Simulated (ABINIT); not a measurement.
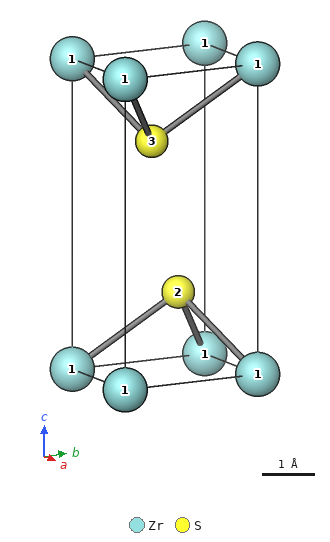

The structure (ball-and-stick view of the cell of the calculation, seen slightly off an axis; atoms are numbered from 1 in the order of the input).

## Single-point calculation, with input and output: ZrS2

System: ZrS2 (3 atoms in the cell).
Method: Kohn-Sham DFT of a periodic cell, PBEsol, JTH PAW PBE v2.0, no spin polarisation (ABINIT 10.8.3).

The structure derives from a Materials Project entry.

**The input**
```
# Pseudopotentials
pp_dirpath "./"
pseudos "Zr.GGA_PBE-JTH.xml, S.GGA_PBE-JTH.xml"

# Structure
acell 3*1.0
rprim
     6.9757020403     0.0000000000     0.0000000000
    -3.4878510202     6.0411351761     0.0000000000
     0.0000000000     0.0000000000    11.4159810467
ntypat 2
znucl 40 16
natom 3
typat 1 2 2
xred
     0.0000000000     0.0000000000     0.0000000000
     0.3333333333     0.6666666667     0.2379099700
     0.6666666667     0.3333333333     0.7620900300

# Plane-wave basis
ecut 544.227725 eV
pawecutdg 40.0

# k points
kptopt 1
ngkpt 3 3 2
nshiftk 1
shiftk 0.0 0.0 0.0

# Exchange and correlation
ixc -116133

# Bands and occupations
nband 16
occopt 3
tsmear 0.00183747

# SCF cycle
nstep 100
tolvrs 1.0e-9

# Output
iomode 3
prtwf 0
prteig 0
prtebands 0
enunit 1
prtden 1
prtvha 1
prtvclmb 1
prtpot 1
```

Run on 1 thread of Intel Xeon (Sapphire Rapids), 64 GiB of memory available, shared host.

Launch command:
```bash
abinit run.abi > log 2>&1
```

**What the program printed**
```
.Version 10.8.3 of ABINIT
 Symmetries : space group P-3 m 1 (#164); Bravais hP (primitive hexag.)
================================================================================
 Values of the parameters that define the memory need of the present run
     intxc =       0    ionmov =       0      iscf =      17    lmnmax =      18
     lnmax =       6     mgfft =      48  mpssoang =       3    mqgrid =    3251
     natom =       3  nloc_mem =       2    nspden =       1   nspinor =       1
    nsppol =       1      nsym =      12    n1xccc =       1    ntypat =       2
    occopt =       3   xclevel =       2
       mpw =        2058          nfft =       43200          nkpt =           6
 PAW method is used; the additional fine FFT grid is defined by:
   mgfftf=        72    nfftf =    115200
================================================================================
================================================================================

--------------------------------------------------------------------------------
------------- Echo of variables that govern the present computation ------------
--------------------------------------------------------------------------------
 -outvars: echo values of preprocessed input variables --------
            acell      1.0000000000E+00  1.0000000000E+00  1.0000000000E+00 Bohr
              amu      9.12240000E+01  3.20660000E+01
             ecut      2.00000000E+01 Hartree
           enunit           1
              ixc     -116133
         kptrlatt        3    0    0      0    3    0      0    0    2
          kptrlen      2.09271061E+01
            natom           3
            nband          16
            ngfft          30      30      48
          ngfftdg          40      40      72
             nkpt           6
            nstep         100
             nsym          12
           ntypat           2
           occopt           3
        pawecutdg      4.00000000E+01 Hartree
         pawxcdev           0
        prtebands           0
           prteig           0
           prtpot           1
         prtvclmb           1
           prtvha           1
            prtwf           0
            rprim      6.9757020403E+00  0.0000000000E+00  0.0000000000E+00
                      -3.4878510202E+00  6.0411351761E+00  0.0000000000E+00
                       0.0000000000E+00  0.0000000000E+00  1.1415981047E+01
          spgroup         164
           tolvrs      1.00000000E-09
           tsmear      1.83747000E-03 Hartree
            typat      1  2  2
           useylm           1
           xangst      0.0000000000E+00  0.0000000000E+00  0.0000000000E+00
                      -1.7639701785E-11  2.1312207073E+00  1.4372324492E+00
                       1.8456912736E+00  1.0656103537E+00  4.6038445567E+00
            xcart      0.0000000000E+00  0.0000000000E+00  0.0000000000E+00
                      -3.3334205316E-11  4.0274234507E+00  2.7159757083E+00
                       3.4878510201E+00  2.0137117254E+00  8.7000053384E+00
             xred      0.0000000000E+00  0.0000000000E+00  0.0000000000E+00
                       3.3333333333E-01  6.6666666667E-01  2.3790997000E-01
                       6.6666666667E-01  3.3333333333E-01  7.6209003000E-01
            znucl       40.00000   16.00000

================================================================================

 chkinp: Checking input parameters for consistency.

================================================================================
== DATASET  1 ==================================================================

--- !DatasetInfo
iteration_state: {dtset: 1, }
dimensions: {natom: 3, nkpt: 6, mband: 16, nsppol: 1, nspinor: 1, nspden: 1, mpw: 2058, }
cutoff_energies: {ecut:  20.0, pawecutdg:  40.0, }
electrons: {nelect:   2.40000000E+01, charge:   0.00000000E+00, occopt:   3.00000000E+00, tsmear:   1.83747000E-03, }
meta: {optdriver: 0, ionmov: 0, optcell: 0, iscf: 17, paral_kgb: 0, }
...

 Real(R)+Recip(G) space primitive vectors, cartesian coordinates (Bohr,Bohr^-1):
 R(1)=  6.9757020  0.0000000  0.0000000  G(1)=  0.1433547  0.0827659  0.0000000
 R(2)= -3.4878510  6.0411352  0.0000000  G(2)=  0.0000000  0.1655318  0.0000000
 R(3)=  0.0000000  0.0000000 11.4159810  G(3)=  0.0000000  0.0000000  0.0875965
 Unit cell volume ucvol=  4.8108267E+02 bohr^3
 Angles (23,13,12)=  9.00000000E+01  9.00000000E+01  1.20000000E+02 degrees

 Coarse grid specifications (used for wave-functions):

 getcut: wavevector=  0.0000  0.0000  0.0000  ngfft=  30  30  48
         ecut(hartree)=     20.000   => boxcut(ratio)=   2.08856

 Fine grid specifications (used for densities):

 getcut: wavevector=  0.0000  0.0000  0.0000  ngfft=  40  40  72
         ecut(hartree)=     40.000   => boxcut(ratio)=   2.01408

--- Pseudopotential description ------------------------------------------------
- pspini: atom type   1  psp file is ./Zr.GGA_PBE-JTH.xml
 Pseudopotential format is: paw10
 basis_size (lnmax)=  6 (lmn_size= 18), orbitals=   0   0   1   1   2   2
 Spheres core radius: rc_sph= 2.22030268
 Shapefunction is BESSEL type: shapef(r,l)=aa(1,l)*jl(q(1,l)*r)+aa(2,l)*jl(q(2,l)*r)
 Radius for shape functions =  2.22030268
 Compensation charge density is not taken into account in XC energy/potential

- pspini: atom type   2  psp file is ./S.GGA_PBE-JTH.xml
 Pseudopotential format is: paw10
 basis_size (lnmax)=  4 (lmn_size=  8), orbitals=   0   0   1   1
 Spheres core radius: rc_sph= 1.90380259
 Shapefunction is SIN type: shapef(r)=[sin(pi*r/rshp)/(pi*r/rshp)]**2
 Radius for shape functions =  1.40128485
 Compensation charge density is not taken into account in XC energy/potential

   5.29657662E+02                                ecore*ucvol(ha*bohr**3)
--------------------------------------------------------------------------------

================================================================================

--- !BeginCycle
iteration_state: {dtset: 1, }
solver: {iscf: 17, nstep: 100, nline: 4, wfoptalg: 10, }
tolerances: {tolvrs: 1.00E-09, }
...

     iter   Etot(hartree)      deltaE(h)  residm     nres2
 ETOT  1  -68.294335754668    -6.829E+01 1.011E-01 1.260E+01
 ETOT  2  -68.280059289215     1.428E-02 8.053E-03 1.666E+00
 ETOT  3  -68.277588210666     2.471E-03 8.665E-04 2.483E-01
 ETOT  4  -68.277592346681    -4.136E-06 5.117E-04 1.080E-02
 ETOT  5  -68.277549792694     4.255E-05 1.550E-04 1.029E-03
 ETOT  6  -68.277551469130    -1.676E-06 5.051E-05 1.612E-04
 ETOT  7  -68.277552615862    -1.147E-06 3.890E-05 3.267E-05
 ETOT  8  -68.277553276890    -6.610E-07 3.684E-05 4.448E-06
 ETOT  9  -68.277553307933    -3.104E-08 3.198E-05 5.851E-07
 ETOT 10  -68.277553321129    -1.320E-08 2.904E-05 5.070E-08
 ETOT 11  -68.277553321524    -3.946E-10 2.605E-05 6.528E-09
 ETOT 12  -68.277553321739    -2.156E-10 2.306E-05 4.371E-10

 At SCF step   12       nres2   =  4.37E-10 < tolvrs=  1.00E-09 =>converged.

 Cartesian components of stress tensor (hartree/bohr^3)
  sigma(1 1)=  6.55234129E-05  sigma(3 2)=  0.00000000E+00
  sigma(2 2)=  6.55234129E-05  sigma(3 1)=  0.00000000E+00
  sigma(3 3)=  7.08193290E-05  sigma(2 1)=  1.94831095E-14

--- !ResultsGS
iteration_state: {dtset: 1, }
comment   : Summary of ground state results
lattice_vectors:
- [  6.9757020,   0.0000000,   0.0000000, ]
- [ -3.4878510,   6.0411352,   0.0000000, ]
- [  0.0000000,   0.0000000,  11.4159810, ]
lattice_lengths: [   6.97570,    6.97570,   11.41598, ]
lattice_angles: [ 90.000,  90.000, 120.000, ] # degrees, (23, 13, 12)
lattice_volume:   4.8108267E+02
convergence: {deltae: -2.156E-10, res2:  4.371E-10, residm:  2.306E-05, diffor: null, }
etotal    :  -6.82775533E+01
entropy   :   0.00000000E+00
fermie    :   2.08466368E-01
cartesian_stress_tensor: # hartree/bohr^3
- [  6.55234129E-05,   1.94831095E-14,   0.00000000E+00, ]
- [  1.94831095E-14,   6.55234129E-05,   0.00000000E+00, ]
- [  0.00000000E+00,   0.00000000E+00,   7.08193290E-05, ]
pressure_GPa:  -1.9797E+00
xred      :
- [  0.0000E+00,   0.0000E+00,   0.0000E+00, Zr]
- [  3.3333E-01,   6.6667E-01,   2.3791E-01,  S]
- [  6.6667E-01,   3.3333E-01,   7.6209E-01,  S]
cartesian_forces: # hartree/bohr
- [ -5.14671299E-29,  -2.97145613E-29,  -0.00000000E+00, ]
- [ -5.14671299E-29,  -2.08001929E-28,  -5.36067408E-03, ]
- [  1.02934260E-28,   2.37716490E-28,   5.36067408E-03, ]
force_length_stats: {min:   5.94291226E-29, max:   5.36067408E-03, mean:   3.57378272E-03, }
...

 Integrated electronic density in atomic spheres:
 ------------------------------------------------
 Atom  Sphere_radius  Integrated_density
    1        2.22030          8.90549889
    2        1.90380          3.58232645
    3        1.90380          3.58232645

================================================================================

 ----iterations are completed or convergence reached----

 Mean square residual over all n,k,spin=   42.665E-08; max=  23.064E-06
 reduced coordinates (array xred) for    3 atoms
       0.000000000000      0.000000000000      0.000000000000
       0.333333333333      0.666666666667      0.237909970000
       0.666666666667      0.333333333333      0.762090030000
 rms dE/dt=  2.8849E-02; max dE/dt=  6.1197E-02; dE/dt below (all hartree)
    1       0.000000000000      0.000000000000      0.000000000000
    2       0.000000000000      0.000000000000      0.061197353662
    3      -0.000000000000     -0.000000000000     -0.061197353662

 cartesian coordinates (angstrom) at end:
    1      0.00000000000000     0.00000000000000     0.00000000000000
    2     -0.00000000001764     2.13122070733856     1.43723244924514
    3      1.84569127362720     1.06561035366928     4.60384455667074

 cartesian forces (hartree/bohr) at end:
    1     -0.00000000000000    -0.00000000000000    -0.00000000000000
    2     -0.00000000000000    -0.00000000000000    -0.00536067407711
    3      0.00000000000000     0.00000000000000     0.00536067407711
 frms,max,avg= 2.5270460E-03 5.3606741E-03   0.000E+00  0.000E+00  0.000E+00 h/b

 cartesian forces (eV/Angstrom) at end:
    1     -0.00000000000000    -0.00000000000000    -0.00000000000000
    2     -0.00000000000000    -0.00000000000000    -0.27565694429857
    3      0.00000000000000     0.00000000000000     0.27565694429857
 frms,max,avg= 1.2994593E-01 2.7565694E-01   0.000E+00  0.000E+00  0.000E+00 e/A
 length scales=  1.000000000000  1.000000000000  1.000000000000 bohr
              =  0.529177210544  0.529177210544  0.529177210544 angstroms
 Fermi (or HOMO) energy (eV) =   5.67266   Average Vxc (eV)=  -9.65043
 Eigenvalues (   eV  ) for nkpt=   6  k points:
 kpt#   1, nband= 16, wtk=  0.05556, kpt=  0.0000  0.0000  0.0000 (reduced coord)
 -43.82417  -21.93045  -21.74799  -21.74799   -7.40463   -5.98009    0.88841    2.37092
   2.37092    5.09773    5.09773    5.12019    6.63772    6.63772    7.46641   10.12599
 prteigrs : prtvol=0 or 1, do not print more k-points.

--- !EnergyTerms
iteration_state     : {dtset: 1, }
comment             : Components of total free energy in Hartree
kinetic             :  2.09315095788608E+01
hartree             :  1.83718486960694E+01
xc                  : -1.40191718763462E+01
Ewald energy        : -4.66085508620856E+01
psp_core            :  1.10097015115221E+00
local_psp           : -6.30607621184660E+01
PAW spherical_terms :  1.50065920259252E+01
internal            : -6.82775644048902E+01
'-kT*entropy'       : -2.04384299045131E-07
total_energy        : -6.82775646092744E+01
total_energy_eV     : -1.85792718251789E+03
...

--- !EnergyTermsDC
iteration_state     : {dtset: 1, }
comment             : '"Double-counting" decomposition of free energy'
band_energy         : -7.70872198469274E+00
Ewald energy        : -4.66085508620856E+01
psp_core            :  1.10097015115221E+00
xc_dc               : -1.72008371098789E+01
PAW spherical_terms :  2.13958668815002E+00
internal            : -6.82775531173550E+01
'-kT*entropy'       : -2.04384299045131E-07
total_energy_dc     : -6.82775533217393E+01
total_energy_dc_eV  : -1.85792687536841E+03
...

--- !EnergyTermsWithPAWCore
iteration_state     : {dtset: 1, }
comment             : 'Components of total free energy, including PAW core contributions'
Total energy        : -4.39407260454634E+03
Total energy DC     : -4.39407259325881E+03
Total energy (eV)   : -1.19568806835194E+05
Total energy DC (eV): -1.19568806528045E+05
...

 Cartesian components of stress tensor (hartree/bohr^3)
  sigma(1 1)=  6.55234129E-05  sigma(3 2)=  0.00000000E+00
  sigma(2 2)=  6.55234129E-05  sigma(3 1)=  0.00000000E+00
  sigma(3 3)=  7.08193290E-05  sigma(2 1)=  1.94831095E-14

-Cartesian components of stress tensor (GPa)         [Pressure= -1.9797E+00 GPa]
- sigma(1 1)=  1.92776536E+00  sigma(3 2)=  0.00000000E+00
- sigma(2 2)=  1.92776536E+00  sigma(3 1)=  0.00000000E+00
- sigma(3 3)=  2.08357659E+00  sigma(2 1)=  5.73212872E-10

== END DATASET(S) ==============================================================
================================================================================

 -outvars: echo values of variables after computation  --------
            acell      1.0000000000E+00  1.0000000000E+00  1.0000000000E+00 Bohr
           etotal     -6.8277553322E+01
            fcart     -5.1467129905E-29 -2.9714561306E-29 -0.0000000000E+00
                      -5.1467129905E-29 -2.0800192914E-28 -5.3606740771E-03
                       1.0293425981E-28  2.3771649044E-28  5.3606740771E-03
            rprim      6.9757020403E+00  0.0000000000E+00  0.0000000000E+00
                      -3.4878510202E+00  6.0411351761E+00  0.0000000000E+00
                       0.0000000000E+00  0.0000000000E+00  1.1415981047E+01
           strten      6.5523412892E-05  6.5523412916E-05  7.0819328981E-05
                       0.0000000000E+00  0.0000000000E+00  1.9483109522E-14
           xangst      0.0000000000E+00  0.0000000000E+00  0.0000000000E+00
                      -1.7639701785E-11  2.1312207073E+00  1.4372324492E+00
                       1.8456912736E+00  1.0656103537E+00  4.6038445567E+00
             xred      0.0000000000E+00  0.0000000000E+00  0.0000000000E+00
                       3.3333333333E-01  6.6666666667E-01  2.3790997000E-01
                       6.6666666667E-01  3.3333333333E-01  7.6209003000E-01
 Calculation completed.
```

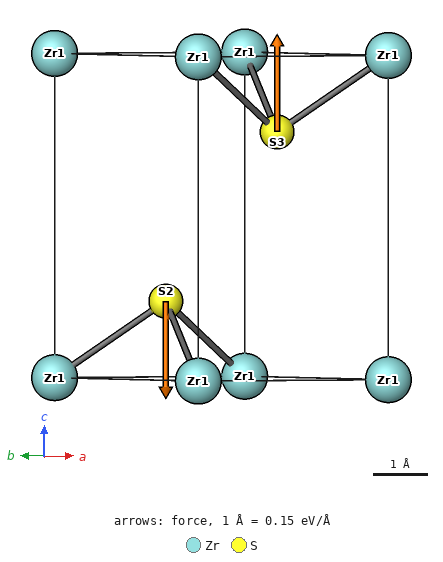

Forces on the atoms as orange arrows (ball-and-stick view of the cell of the calculation, seen at an oblique angle; atoms are numbered from 1 in the order of the input). The largest act on S2, S3 (0.28 eV/Å). 

**Summary**

| quantity | value |
| --- | --- |
| outcome | converged |
| space group (tolerance 0.01 Å) | P-3m1 (164) |
| electrons treated | 24 |
| free energy | −1857.9269 eV |
| Fermi energy | 5.673 eV |
| gap on the k-point mesh | 1.15 eV |
| pressure | −1.98 GPa |
| largest force (length of the vector) | 0.276 eV/Å |
| wall time | 15 s |
| peak memory | 0.12 GiB |

The k-point mesh is coarse for a cell of this size, so the results may not be converged.
